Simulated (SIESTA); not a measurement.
## CdS: 7 runs along one coordinate

System: CdS (P6₃mc, 4 atoms in the cell).
Method: Kohn-Sham DFT of a periodic cell, PBEsol, PseudoDojo 0.4 standard, converted to PSML, no spin polarisation (SIESTA 5.4.2).

The 7 runs differ only in the geometry, by an even scaling of the cell at fixed fractional positions. The structure derives from an entry of the Crystallography Open Database.

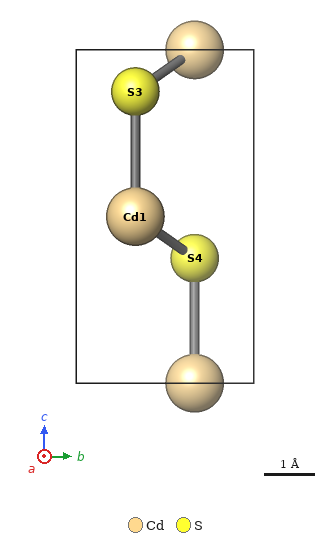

Figure 1. The structure of run 4 (ball-and-stick view of the cell of the calculation, along the a axis; atoms are numbered from 1 in the order of the input). An atom can appear more than once, as a periodic image.

**Input of run 4**
```
SystemName                      Greenockite
SystemLabel                     CdS
NumberOfSpecies                 2
NumberOfAtoms                   4
%block ChemicalSpeciesLabel
  1  48 Cd
  2  16 S
%endblock ChemicalSpeciesLabel

LatticeConstant                 1.0 Ang
%block LatticeVectors
     4.1500000000     0.0000000000     0.0000000000
    -2.0750000000     3.5940054257     0.0000000000
     0.0000000000     0.0000000000     6.7370000000
%endblock LatticeVectors
AtomicCoordinatesFormat         Fractional
%block AtomicCoordinatesAndAtomicSpecies
     0.6666666667     0.3333333333     0.5000000000  1  Cd
     0.3333333333     0.6666666667     0.0000000000  1  Cd
     0.6666666667     0.3333333333     0.8750000000  2  S
     0.3333333333     0.6666666667     0.3750000000  2  S
%endblock AtomicCoordinatesAndAtomicSpecies

%block kgrid.MonkhorstPack
    7   0   0  0.0
    0   7   0  0.0
    0   0   4  0.0
%endblock kgrid.MonkhorstPack
XC.Functional                   GGA
XC.Authors                      PBEsol
PAO.BasisSize                   DZP
PAO.EnergyShift                 0.003 Ry
Mesh.Cutoff                     800 Ry
OccupationFunction              FD
ElectronicTemperature           0.05 eV
MaxSCFIterations                120
SCF.MustConverge                false
SCF.Mixer.Method                Pulay
SCF.Mixer.Weight                0.25
SCF.Mixer.History               8
SCF.DM.Tolerance                5.0e-05
SCF.H.Tolerance                 1.0e-03 eV
WriteForces                     true
Charge.Mulliken                 end
%block PAO.Basis
  Cd 5
  n=4 0 2
    2.625 0.000
  n=5 0 2
    7.504 0.000
  n=4 1 2
    2.973 0.000
  n=5 1 1
    7.504
  n=4 2 2
    4.584 0.000
%endblock PAO.Basis
```

Command:
```bash
siesta CdS.fdf > CdS.out 2>&1
```

Run 3 differs from it as follows:
```diff
-     4.1500000000     0.0000000000     0.0000000000
-    -2.0750000000     3.5940054257     0.0000000000
-     0.0000000000     0.0000000000     6.7370000000
+     4.1221468118     0.0000000000     0.0000000000
+    -2.0610734059     3.5698838571     0.0000000000
+     0.0000000000     0.0000000000     6.6917838725
```

**Results, with one run withheld**

```csv
run,volume per atom (Å³),"free energy per atom, from the lowest run given (meV)",pressure (GPa),gap on the mesh (eV)
1,23.614,11.76,3.54,1.44
2,24.116,3.24,1.96,1.38
3,24.618,?,?,?
4,25.121,0.00,−0.78,1.27
5,25.623,4.25,−1.91,1.21
6,26.126,11.92,−2.95,1.16
7,26.628,22.60,−3.85,1.11
```

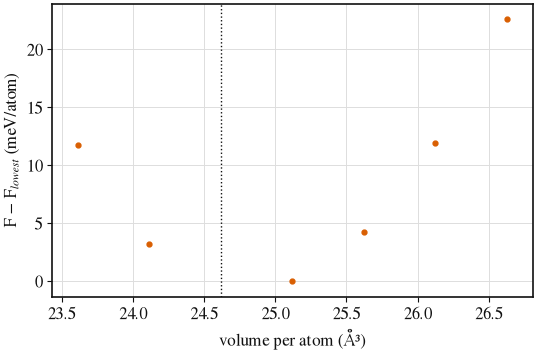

Figure 2. Free energy per atom of the runs given; the dotted line marks run 3.

Fit the runs given and predict run 3.

A cubic polynomial in V^(−2/3) (the Birch–Murnaghan form), fitted to the 6 runs given, misses them by at most 0.02 meV per atom. With x = V^(−2/3) − 0.11644 Å⁻², it reads F = 0.22964 − 1811.7 x + 7.9908e+05 x² + 2.1223e+06 x³ (meV per atom). At run 3 it gives −0.50 meV per atom, and the run itself gives −0.54. The slope of the fit gives a pressure −dF/dV of 0.50 GPa there, and the run prints 0.49 GPa. The fit has its minimum at 24.806 Å³ per atom, where V d²F/dV² gives 64 GPa. Cell shape and fractional positions are held, so this is the stiffness under even scaling; the relaxed bulk modulus wasn't computed. The gap on the mesh goes, without turning, from 1.44 eV in run 1 to 1.11 eV in run 7; run 3 has 1.32 eV. These are gaps of this functional on this mesh, which can miss the band edges; they aren't the measured gap.

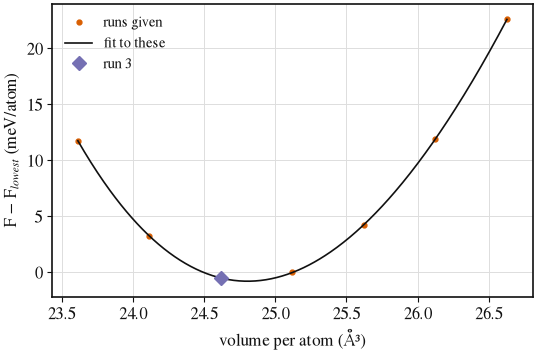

Figure 3. The fit and the withheld run.

**Some lines of the output (run 3)**
```
[...]
outcell: Cell volume (Ang**3)        :     98.4735
stepf: Fermi-Dirac step function
siesta: Etot    =    -10132.451923
siesta: FreeEng =    -10132.451923
        iscf     Eharris(eV)        E_KS(eV)     FreeEng(eV)     dDmax    Ef(eV) dHmax(eV)
siesta: E_KS(eV) =           -10136.0148
siesta: E_KS - E_eggbox =    -10136.0148
siesta: Etot    =    -10136.014788
siesta: FreeEng =    -10136.014788
siesta:         Fermi =      -4.352633
siesta: Cell volume =         98.473517 Ang**3
    Orbital volume contribution        =           2.931401 eV
```

Notes: Points of doubt noted for this run: mulliken charges mean little with such far-reaching orbitals. With a small basis of atomic orbitals these values can differ much from converged plane-wave results.

Run times: 7 timed runs behind this (PBEsol single point; inputs of 4 atoms) needed 34 to 38 s of wall time each (median 36 s), on one thread of Arm Neoverse V1. Launch command of the longest: `siesta < CdS.fdf > CdS.out 2>&1`. The hosts were shared with other jobs.
